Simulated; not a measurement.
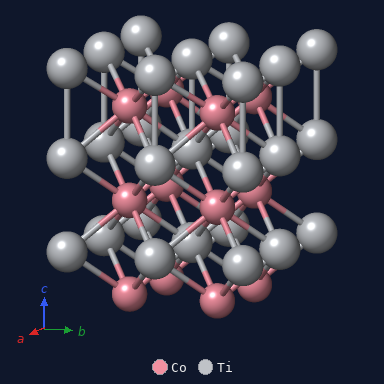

System: N on a slab of content TiCo. The picture shows the clean slab (repeated in the plane, vacuum cut away).

Starting cell:
```xyz
6
Lattice="2.9385 0.0000 0.0000 0.0000 2.9385 0.0000 0.0000 0.0000 24.3463" Properties=species:S:1:pos:R:3 pbc="T T T"
Co    1.4692    1.4692    8.5000
Ti    0.0000    0.0000    9.9693
Co    1.4692    1.4692   11.4386
Ti    0.0000    0.0000   12.9040
Co    1.4692    1.4692   14.3989
Ti    0.0000    0.0000   15.7221
```

Calculation: adsorption at several starting sites on a slab cut from the named crystal, one adsorbate a surface cell, the lower planes held, the adsorption energy counts from the clean slab and the free, spin-polarised adsorbate, negative where bound, plane waves with PAW datasets, Γ-centred k mesh. Level: PBEsol, collinear spin.

```tsv
setting	value
crystal formula	TiCo
crystal space group number	221
Miller index h	1
Miller index k	0
Miller index l	0
top plane	Ti
bottom plane	Co
planes	6
surface cell	(1, 1)
slab thickness as cut	7.35 Å
vacuum	17 Å
surface area	8.635 Å²
wave cutoff	420 eV
k mesh	10×10×1
occupations	Gaussian
smearing width	0.1 eV
boundary	dipole corrected
adsorbate	N
```

Sites are named by a rule of distances and placed in fractions of the cell vectors a and b; the slab's top layers relax too; key: 1 = top site at (0.00, 0.00); 2 = bridge site at (0.00, 0.50); 3 = hollow over site at (0.50, 0.50).

Describe the result: the adsorption energy of each starting site.

Among these starts the lowest is no. 3, at −9.194 eV; the next, no. 2, is 3.129 eV higher.

| starting site | adsorption energy (eV) | height over highest slab atom (Å) | dipole change (e Å) |
| --- | --- | --- | --- |
| no. 1 | −3.494 | 1.693 | −0.193 |
| no. 2 | −6.065 | 1.003 | −0.150 |
| no. 3 | −9.194 | 0.202 | 0.050 |

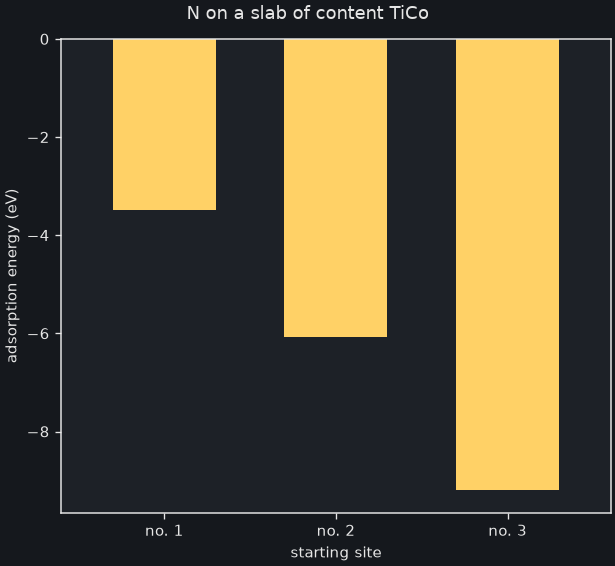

Caveats: another magnetic order may lie lower; starting moments lost; xc potential rough in thin density.

Timing: 4 timed runs behind this (PBEsol relaxation; inputs of 6 to 7 atoms) took 1.9 to 5.2 min of wall time each, on 2 threads of Arm Neoverse V2 or Intel Xeon 6975P-C (Granite Rapids). Launch command: `dft run input.yaml --threads 2 --pin off --max-ram 5120MiB --backend cpu --events-out ev --progress --plain --runs-dir out`. The hosts were shared with other jobs. The program was a development build.
